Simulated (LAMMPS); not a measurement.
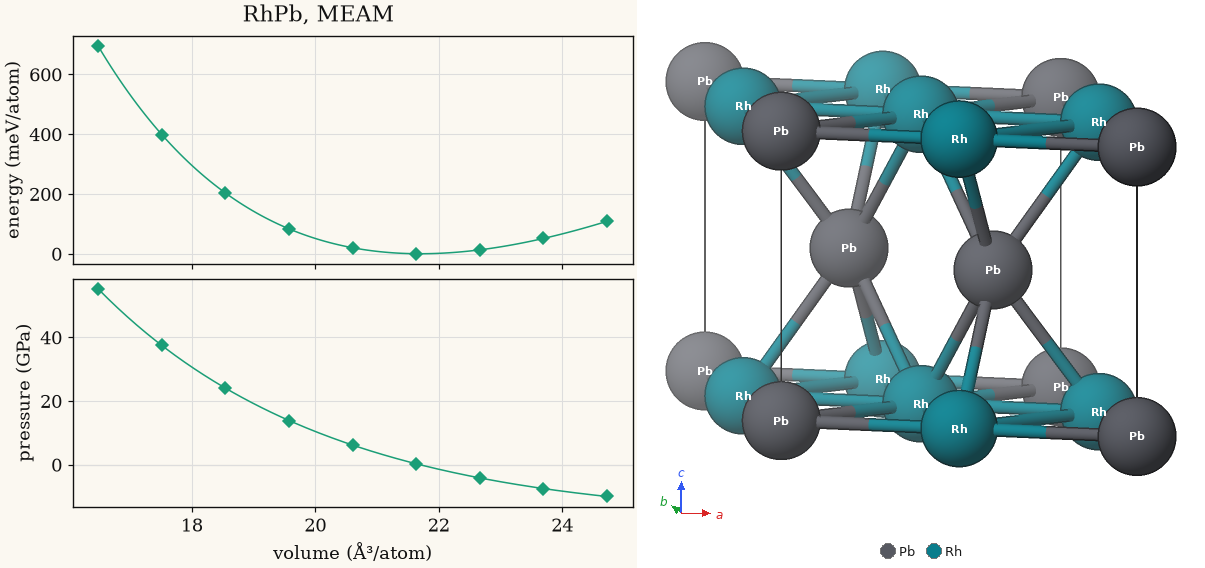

The figure shows the energy and pressure against volume for RhPb, space group P6/mmm (No. 191). The conventional cell is drawn beside the plot.

Structure:
```xyz
6
Lattice="5.6780 0.0000 0.0000 -2.8390 4.9173 0.0000 0.0000 0.0000 4.4280" Properties=species:S:1:pos:R:3 pbc="T T T"
Pb    0.0000    0.0000    0.0000
Pb    2.8390    1.6391    2.2140
Pb    0.0000    3.2782    2.2140
Rh   -1.4195    2.4586    0.0000
Rh    1.4195    2.4586    0.0000
Rh    2.8390    0.0000    0.0000
```

Calculation (LAMMPS 22 Jul 2025 update 4): interatomic potential or force field; energies at scaled volumes of the given cell, shape and fractions fixed unless a setting frees them, counted from the fit's minimum, third-order Birch-Murnaghan fit. All runs: no spin-orbit coupling.

```tsv
setting	value
method	MEAM
potentials	library.meam
```

Question: Give the fitted equation-of-state parameters.

Answer: A third-order Birch–Murnaghan fit gives V0 = 21.70 Å³/atom, B0 = 105 GPa and B′ = 4.7.

Question: How does the pressure vary with volume?

Answer: It falls from 55.16 GPa at volume 16.48 Å³/atom to −10.01 GPa at 24.73 Å³/atom, and changes sign near 21.7 Å³/atom.

Note: cross terms by mixing rule; the atomic fractions, and in a volume scan the shape, are frozen while scaling, which makes layered, chain and framework solids too stiff.

Time and hardware: the LAMMPS run behind this took 0.09 s (wall time) on one thread of AMD EPYC 9R45 (Zen 5). The command was `lmp -in in.lammps -log none -nocite`. The host was shared with other jobs.
